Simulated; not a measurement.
Al$_{4}$Ga$_{4}$AgN$_{8}$ (charge +1): geometry relaxation (part 3 of 3)

The same run, continued: Al$_{4}$Ga$_{4}$AgN$_{8}$ (defect cell, 17 atoms in the cell, total charge +1); DFT PBE, scalar-relativistic, plane waves, PAW, no spin polarisation; cutoff 420 eV, 2×2×2 k-mesh, Gaussian smearing of 0.02 eV. The structure derives from a Materials Project entry. It belongs to a series of runs on one base structure; here: Ag interstitial, charge +1, atoms relaxed.

Geometry of the input (Å; fractional positions):
```
1.5861  -2.7472  5.1428
1.5861  -2.7472  -5.1428
3.1722  5.4944  0.0000
Al 0.9996  0.0004  0.5000
Al 0.4996  0.5004  0.5000
Al 0.9996  0.0004  -0.0000
Al 0.4996  0.5004  -0.0000
Ga 0.9153  0.4180  0.3333
Ga 0.4153  0.9180  0.3333
Ga 0.9153  0.4180  0.8333
Ga 0.4153  0.9180  0.8333
N  0.7225  0.6108  0.3333
N  0.2225  0.1108  0.3333
N  0.7225  0.6108  0.8333
N  0.2225  0.1108  0.8333
N  0.8141  0.1859  0.5000
N  0.3141  0.6859  0.5000
N  0.8141  0.1859  -0.0000
N  0.3141  0.6859  0.0000
Ag 0.9975  0.6914  0.1527
```

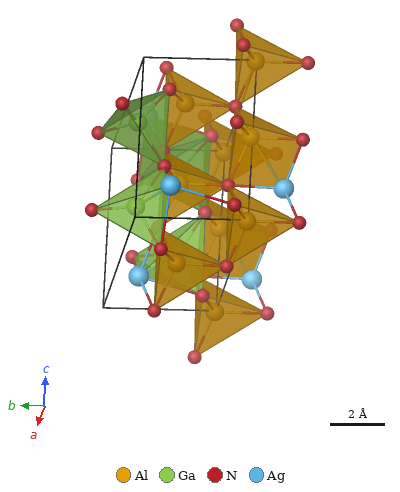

Figure 1. The geometry at step 7 of the log (polyhedral view of the cell of the calculation, seen at an oblique angle; polyhedra are completed across the faces of the cell).

**Trajectory as extended XYZ (Å, eV, eV/Å), 12 frames, from step=1 to step=12**
```
17
Lattice="1.5861 -2.7472 5.1428 1.5861 -2.7472 -5.1428 3.1722 5.4944 0.0000" Properties=species:S:1:pos:R:3:forces:R:3 step=1 energy=-27959.63447
Al    3.1722    0.0000    5.1392    1.7421   1.1662  -1.5923
Al    3.1722    0.0000   -0.0036   -0.0265   0.0059  -0.1353
Al    1.5861   -2.7472    5.1392    0.0051  -2.9544  -2.4689
Al    1.5861   -2.7472   -0.0036   -1.8055   1.2040  -1.5374
Ga    3.1722   -1.8315    2.5574   -0.0004   4.5754   2.6364
Ga    3.1722   -1.8315   -2.5854    7.4749  -3.5844   5.1033
Ga    4.7583    0.9157    2.5574   -7.8434  -3.7843   5.5095
Ga    4.7583    0.9157   -2.5854    0.0133  -0.0544  -0.1067
N     3.1722   -1.8315    0.5743    0.0538   1.5544  -0.9709
N     1.5861    0.9157    0.5743    2.8337  -1.2284  -2.1002
N     4.7583    0.9157    0.5743   -2.9056  -1.3329  -2.2300
N     3.1722    3.6630    0.5743    0.0355   0.0447   0.1280
N     3.1722    0.0000    3.2305   -0.0758  -0.0110  -0.2681
N     3.1722    0.0000   -1.9122    0.5515   0.3971   0.6950
N     1.5861   -2.7472    3.2305   -0.6043   0.5040   0.6838
N     1.5861   -2.7472   -1.9122    0.0434  -1.1233   1.0929
Ag    3.1631   -3.8010    1.5747    0.5083   4.6211  -4.4382
17
Lattice="1.5861 -2.7472 5.1428 1.5861 -2.7472 -5.1428 3.1722 5.4944 0.0000" Properties=species:S:1:pos:R:3:forces:R:3 step=2 energy=-27962.63434
Al    3.2266    0.0295    5.1828    0.8703   0.4004   0.0469
Al    3.1739   -0.0101   -0.0559    0.0076   0.1619   0.1559
Al    1.5855   -2.7736    5.0785   -0.0233  -1.3528  -0.7734
Al    1.5481   -2.7169   -0.0483   -0.8443   0.4130  -0.5588
Ga    3.1695   -1.7540    2.6023    0.0198   0.7916   0.9976
Ga    3.3068   -1.9046   -2.5028    0.2389  -0.1723   0.8873
Ga    4.6109    0.8459    2.6302   -0.3214  -0.2040   0.7471
Ga    4.7562    0.9281   -2.5903    0.0039   0.1023  -0.0017
N     3.1690   -1.7933    0.5548    0.1711   1.2677  -0.5705
N     1.6399    0.8888    0.5547    1.6144  -0.7170  -0.8588
N     4.7057    0.9019    0.5364   -1.5812  -0.8492  -0.7888
N     3.1921    3.6912    0.5920   -0.1195  -0.0511  -0.3132
N     3.1711   -0.0481    3.3409   -0.0804  -0.0692  -0.0477
N     3.1870   -0.0038   -1.9360    0.3056   0.0707   0.1626
N     1.5650   -2.7504    3.2010   -0.3176   0.1624   0.5490
N     1.5761   -2.7423   -1.9289    0.0352  -0.4833   0.5959
Ag    3.1630   -3.7467    1.5117    0.0206   0.5288  -0.2289
17
Lattice="1.5861 -2.7472 5.1428 1.5861 -2.7472 -5.1428 3.1722 5.4944 0.0000" Properties=species:S:1:pos:R:3:forces:R:3 step=3 energy=-27962.83982
Al    3.3152    0.0689    5.2098   -1.0452  -0.6551  -0.7327
Al    3.1828   -0.0011   -0.0803   -0.0556  -0.2086  -0.2413
Al    1.5940   -2.8879    5.0830    0.0454   0.9487  -0.3334
Al    1.4814   -2.6807   -0.0391    0.7939  -0.4583  -0.3419
Ga    3.1559   -1.7514    2.6596    0.0326   0.2933   0.3395
Ga    3.2458   -1.8986   -2.4501    0.2237  -0.1434   0.2618
Ga    4.6295    0.8521    2.6145   -0.2190  -0.1952   0.0310
Ga    4.7618    0.9277   -2.5507   -0.0291  -0.0945   0.0851
N     3.1922   -1.6984    0.5322   -0.0184  -1.0099   0.3341
N     1.7295    0.8460    0.5208   -1.0527   0.5821   0.4133
N     4.6428    0.8504    0.5011    0.7798   0.4325   0.4122
N     3.2016    3.6758    0.6224    0.2518   0.1624   0.5956
N     3.1655   -0.0185    3.3497    0.0461  -0.0015   0.2334
N     3.1959    0.0037   -1.9570   -0.2990  -0.1175  -0.1125
N     1.5407   -2.7608    3.2484    0.3196  -0.1385  -0.4321
N     1.5475   -2.7773   -1.8776    0.0374   0.4122  -0.4542
Ag    3.1644   -3.7083    1.3366    0.1882   0.1916  -0.0564
17
Lattice="1.5861 -2.7472 5.1428 1.5861 -2.7472 -5.1428 3.1722 5.4944 0.0000" Properties=species:S:1:pos:R:3:forces:R:3 step=4 energy=-27963.00903
Al    3.2873    0.0582    5.1898   -0.0813  -0.0401  -0.0192
Al    3.1728   -0.0066   -0.0531   -0.0492  -0.0387  -0.0403
Al    1.5855   -2.8454    5.0694    0.0594   0.0721  -0.0270
Al    1.5066   -2.7119   -0.0728    0.0980   0.0232  -0.0300
Ga    3.1603   -1.7382    2.7042   -0.0023  -0.1024   0.0581
Ga    3.2534   -1.8990   -2.4354   -0.0885   0.0472   0.0483
Ga    4.6246    0.8301    2.6068    0.1344   0.0813  -0.0600
Ga    4.7624    0.9101   -2.5745   -0.0198  -0.0094  -0.0320
N     3.1901   -1.7343    0.5232   -0.0527   0.0588  -0.0421
N     1.6860    0.8718    0.5235    0.0238  -0.0797  -0.0376
N     4.6676    0.8549    0.5233    0.0403   0.0244  -0.0594
N     3.2138    3.6792    0.6101   -0.0243  -0.0144  -0.0129
N     3.1656   -0.0121    3.3566   -0.0090   0.0052  -0.0914
N     3.1899    0.0031   -1.9355   -0.0061  -0.0026   0.0362
N     1.5529   -2.7736    3.2205    0.0160   0.0222   0.0563
N     1.5536   -2.7748   -1.9216    0.0266  -0.0019   0.0567
Ag    3.1740   -3.6698    1.3890   -0.0648  -0.0455   0.1967
17
Lattice="1.5861 -2.7472 5.1428 1.5861 -2.7472 -5.1428 3.1722 5.4944 0.0000" Properties=species:S:1:pos:R:3:forces:R:3 step=5 energy=-27963.02001
Al    3.2793    0.0557    5.1576   -0.0050   0.0047   0.0273
Al    3.1795   -0.0036   -0.0338   -0.0308  -0.0216  -0.0108
Al    1.5824   -2.8392    5.0774    0.0369  -0.0127  -0.0102
Al    1.5116   -2.7149   -0.0683    0.0123   0.0428  -0.0129
Ga    3.1536   -1.7514    2.7584    0.0140  -0.1155  -0.0105
Ga    3.2396   -1.9012   -2.3952   -0.0897   0.0658   0.0088
Ga    4.6428    0.8395    2.5941    0.0470   0.0238  -0.0447
Ga    4.7542    0.9039   -2.5874   -0.0135  -0.0041  -0.0035
N     3.1775   -1.7451    0.4835    0.0226   0.0104  -0.0333
N     1.6690    0.8663    0.4853    0.0227   0.0155  -0.0256
N     4.6852    0.8658    0.5254   -0.0111  -0.0074   0.0015
N     3.2027    3.6724    0.6005   -0.0009  -0.0016  -0.0028
N     3.1770   -0.0044    3.3189    0.0083   0.0081   0.0854
N     3.1934    0.0027   -1.9166    0.0361   0.0214  -0.0313
N     1.5418   -2.7734    3.2282   -0.0326  -0.0047  -0.0185
N     1.5498   -2.7859   -1.9169   -0.0184  -0.0224  -0.0295
Ag    3.2069   -3.6456    1.4120    0.0022  -0.0026   0.1105
17
Lattice="1.5861 -2.7472 5.1428 1.5861 -2.7472 -5.1428 3.1722 5.4944 0.0000" Properties=species:S:1:pos:R:3:forces:R:3 step=6 energy=-27963.02358
Al    3.2778    0.0561    5.1487    0.0234   0.0118   0.0184
Al    3.1823   -0.0025   -0.0271   -0.0115   0.0036   0.0413
Al    1.5829   -2.8360    5.0787   -0.0041  -0.0345   0.0042
Al    1.5151   -2.7147   -0.0692   -0.0307   0.0088   0.0082
Ga    3.1508   -1.7619    2.7861   -0.0133   0.0724   0.0569
Ga    3.2301   -1.8996   -2.3718    0.0437  -0.0367   0.0557
Ga    4.6483    0.8420    2.5865   -0.0611  -0.0343  -0.0285
Ga    4.7502    0.9011   -2.5955    0.0298   0.0159   0.0038
N     3.1744   -1.7510    0.4633    0.0366  -0.0026  -0.0544
N     1.6623    0.8667    0.4669    0.0231   0.0335  -0.0429
N     4.6932    0.8707    0.5256   -0.0299  -0.0170   0.0124
N     3.2007    3.6710    0.5965    0.0160   0.0083  -0.0150
N     3.1810   -0.0019    3.3105   -0.0320  -0.0343  -0.0172
N     3.1979    0.0045   -1.9107    0.0146   0.0081  -0.0190
N     1.5333   -2.7760    3.2282   -0.0119  -0.0078  -0.0051
N     1.5441   -2.7921   -1.9191   -0.0121  -0.0044  -0.0080
Ag    3.2217   -3.6349    1.4257    0.0194   0.0091  -0.0106
17
Lattice="1.5861 -2.7472 5.1428 1.5861 -2.7472 -5.1428 3.1722 5.4944 0.0000" Properties=species:S:1:pos:R:3:forces:R:3 step=7 energy=-27963.12422
Al    3.2718    0.0594    5.0803    0.1848   0.0833  -0.0280
Al    3.2007    0.0064    0.0262   -0.0334   0.0182   0.0885
Al    1.5814   -2.8178    5.0922   -0.3495  -0.2894  -0.0228
Al    1.5331   -2.7181   -0.0716   -0.4383  -0.2307   0.0337
Ga    3.1278   -1.8181    2.9736   -0.0602   0.9246   0.8316
Ga    3.1726   -1.8984   -2.2191    0.7452  -0.4236   0.7452
Ga    4.6815    0.8550    2.5275   -0.4692  -0.2127   0.3156
Ga    4.7312    0.8857   -2.6435    0.1250   0.0294   0.1369
N     3.1543   -1.7889    0.3242    0.2833  -0.0209  -0.3112
N     1.6174    0.8691    0.3433    0.1640   0.2642  -0.2831
N     4.7430    0.9000    0.5359   -0.2380  -0.1071  -0.0626
N     3.1877    3.6607    0.5707    0.1073   0.0645  -0.0723
N     3.2045    0.0120    3.2396   -0.3309  -0.2850  -0.4606
N     3.2248    0.0153   -1.8658   -0.0549  -0.0438  -0.2052
N     1.4811   -2.7927    3.2333    0.0953  -0.1411  -0.0635
N     1.5093   -2.8315   -1.9290   -0.0656   0.1266  -0.0093
Ag    3.3243   -3.5566    1.5054    0.3351   0.2436  -0.6331
17
Lattice="1.5861 -2.7472 5.1428 1.5861 -2.7472 -5.1428 3.1722 5.4944 0.0000" Properties=species:S:1:pos:R:3:forces:R:3 step=8 energy=-27963.48269
Al    3.2777    0.0670    5.0075    0.3324   0.2036  -0.0323
Al    3.2075    0.0095    0.0793   -0.0850  -0.0578  -0.0980
Al    1.5666   -2.8113    5.1062   -0.7510  -0.4731  -0.0231
Al    1.5338   -2.7323   -0.0722   -0.7972  -0.5435   0.0687
Ga    3.1070   -1.8476    3.1671   -0.0078   0.9864   0.8794
Ga    3.1341   -1.9056   -2.0645    0.8972  -0.3680   0.9952
Ga    4.7117    0.8664    2.4761   -0.4978  -0.1694   0.8438
Ga    4.7236    0.8739   -2.6751    0.0696  -0.0155   0.4197
N     3.1390   -1.8230    0.1813    0.5671   0.1012  -0.1839
N     1.5774    0.8737    0.2210    0.4480   0.4840  -0.1981
N     4.7723    0.9157    0.5519   -0.3457  -0.1089  -0.3782
N     3.1777    3.6510    0.5503    0.1686   0.0999  -0.0383
N     3.2161    0.0166    3.1580   -0.5089  -0.4131  -0.5568
N     3.2434    0.0221   -1.8269    0.0061   0.0191  -0.6312
N     1.4464   -2.8138    3.2407    0.1113  -0.2172  -0.2836
N     1.4781   -2.8562   -1.9342   -0.1160   0.1168  -0.2077
Ag    3.4341   -3.4645    1.5568    0.5087   0.3554  -0.5754
17
Lattice="1.5861 -2.7472 5.1428 1.5861 -2.7472 -5.1428 3.1722 5.4944 0.0000" Properties=species:S:1:pos:R:3:forces:R:3 step=9 energy=-27963.55048
Al    3.3059    0.0875    4.9474    0.4547   0.2149   0.2890
Al    3.2078    0.0086    0.0712   -0.0233  -0.0312   0.1345
Al    1.5328   -2.8181    5.1108   -0.8004  -0.2835   0.2261
Al    1.5114   -2.7619   -0.0688   -0.7041  -0.7156   0.2193
Ga    3.0894   -1.8468    3.3581    0.0218   0.1458  -1.9925
Ga    3.1300   -1.9163   -1.8762    0.0002   0.0165  -1.3049
Ga    4.7213    0.8770    2.4859   -0.1053  -0.1027   0.0675
Ga    4.7201    0.8628   -2.6733    0.3907   0.3033   0.1505
N     3.1364   -1.8526    0.0606    0.4755   0.4011   1.2552
N     1.5539    0.8896    0.1096    0.5755   0.2580   1.5177
N     4.7701    0.9157    0.5431   -0.2068  -0.0481   0.0394
N     3.1778    3.6487    0.5430    0.2404   0.1662   0.0850
N     3.2029    0.0055    3.0877   -0.3946  -0.4265  -0.3847
N     3.2628    0.0330   -1.8571   -0.4933  -0.1954  -0.0435
N     1.4248   -2.8436    3.2362    0.3172   0.0764  -0.1780
N     1.4450   -2.8693   -1.9374    0.2092   0.2255  -0.2348
Ag    3.5539   -3.3783    1.5825    0.0424  -0.0048   0.1551
17
Lattice="1.5861 -2.7472 5.1428 1.5861 -2.7472 -5.1428 3.1722 5.4944 0.0000" Properties=species:S:1:pos:R:3:forces:R:3 step=10 energy=-27963.81876
Al    3.3441    0.0944    4.9569   -0.0247  -0.0173   0.0580
Al    3.1711   -0.0017    0.0694    0.0509   0.0325   0.0307
Al    1.5075   -2.8093    5.1034    0.2005   0.0177   0.0199
Al    1.5036   -2.8010   -0.0386    0.0526   0.1636   0.0439
Ga    3.0871   -1.8352    3.2266    0.0291  -0.0597   0.1342
Ga    3.1278   -1.9085   -1.9044   -0.0013   0.0926   0.0189
Ga    4.6989    0.8636    2.4972    0.0465   0.0782  -0.0608
Ga    4.7382    0.8901   -2.6424   -0.0630  -0.0524   0.0034
N     3.1744   -1.8412    0.1419   -0.0668  -0.0431  -0.0885
N     1.5790    0.9207    0.1363   -0.0419  -0.0984  -0.0841
N     4.7355    0.8913    0.5527    0.0086   0.0038  -0.0185
N     3.2151    3.6764    0.5644   -0.1023  -0.0503  -0.0405
N     3.1672   -0.0047    3.0677    0.1435   0.0571  -0.0187
N     3.2345    0.0310   -1.8698    0.0617   0.0571   0.0622
N     1.4493   -2.8390    3.2243   -0.1212  -0.0052  -0.0572
N     1.4533   -2.8413   -1.9180   -0.1068  -0.1024  -0.0324
Ag    3.5599   -3.4441    1.5556   -0.0650  -0.0730   0.0302
17
Lattice="1.5861 -2.7472 5.1428 1.5861 -2.7472 -5.1428 3.1722 5.4944 0.0000" Properties=species:S:1:pos:R:3:forces:R:3 step=11 energy=-27963.82665
Al    3.3379    0.0885    4.9606   -0.0128  -0.0089  -0.0188
Al    3.1826   -0.0017    0.0743   -0.0070  -0.0025  -0.0139
Al    1.5166   -2.8116    5.1039   -0.0049   0.0097  -0.0149
Al    1.5025   -2.7877   -0.0400    0.0051  -0.0093  -0.0165
Ga    3.0908   -1.8390    3.2382    0.0039  -0.0043  -0.0022
Ga    3.1314   -1.9093   -1.9065    0.0010   0.0074  -0.0003
Ga    4.6993    0.8729    2.4922    0.0026   0.0032   0.0063
Ga    4.7306    0.8909   -2.6448   -0.0038  -0.0019   0.0114
N     3.1704   -1.8445    0.1363    0.0011   0.0004  -0.0024
N     1.5805    0.9097    0.1378    0.0022   0.0005  -0.0027
N     4.7426    0.8983    0.5479   -0.0028   0.0018  -0.0090
N     3.2032    3.6725    0.5615    0.0077   0.0034   0.0139
N     3.1763   -0.0052    3.0692    0.0023   0.0003   0.0062
N     3.2376    0.0304   -1.8655    0.0034  -0.0002   0.0189
N     1.4426   -2.8332    3.2215    0.0000   0.0021   0.0069
N     1.4477   -2.8414   -1.9224   -0.0011  -0.0001   0.0105
Ag    3.5538   -3.4481    1.5591    0.0027  -0.0019   0.0062
17
Lattice="1.5861 -2.7472 5.1428 1.5861 -2.7472 -5.1428 3.1722 5.4944 0.0000" Properties=species:S:1:pos:R:3:forces:R:3 step=12 energy=-27963.82665
Al    3.3379    0.0885    4.9606   -0.0127  -0.0089  -0.0187
Al    3.1826   -0.0017    0.0743   -0.0068  -0.0026  -0.0138
Al    1.5166   -2.8116    5.1039   -0.0049   0.0094  -0.0150
Al    1.5025   -2.7877   -0.0400    0.0049  -0.0090  -0.0167
Ga    3.0908   -1.8390    3.2382    0.0038  -0.0044  -0.0020
Ga    3.1314   -1.9093   -1.9065    0.0009   0.0073  -0.0004
Ga    4.6993    0.8729    2.4922    0.0029   0.0034   0.0062
Ga    4.7306    0.8909   -2.6448   -0.0039  -0.0018   0.0114
N     3.1704   -1.8445    0.1363    0.0010   0.0006  -0.0022
N     1.5805    0.9097    0.1378    0.0022   0.0006  -0.0026
N     4.7426    0.8983    0.5479   -0.0029   0.0016  -0.0091
N     3.2032    3.6725    0.5615    0.0080   0.0035   0.0140
N     3.1763   -0.0052    3.0692    0.0021   0.0003   0.0062
N     3.2376    0.0304   -1.8655    0.0034  -0.0001   0.0188
N     1.4426   -2.8332    3.2215    0.0001   0.0021   0.0070
N     1.4477   -2.8414   -1.9224   -0.0009   0.0000   0.0107
Ag    3.5538   -3.4481    1.5591    0.0027  -0.0019   0.0062
```

**Key numbers**

```tsv
quantity	value
outcome	converged
electrons treated	122
free energy	−27963.8267 eV
Fermi energy	12.084 eV
gap on the k-point mesh	3.27 eV
final volume	179.27 Å³
largest force (length of the vector) at the end	0.024 eV/Å
hardware	4 threads of Arm Neoverse V1, 24 GiB of memory available, shared host
wall time	32 s (CPU time 1.9 min)
peak memory	0.6 GiB
```

**Notes**

The k-point mesh may be coarse for a cell of this size, so the results may not be converged.
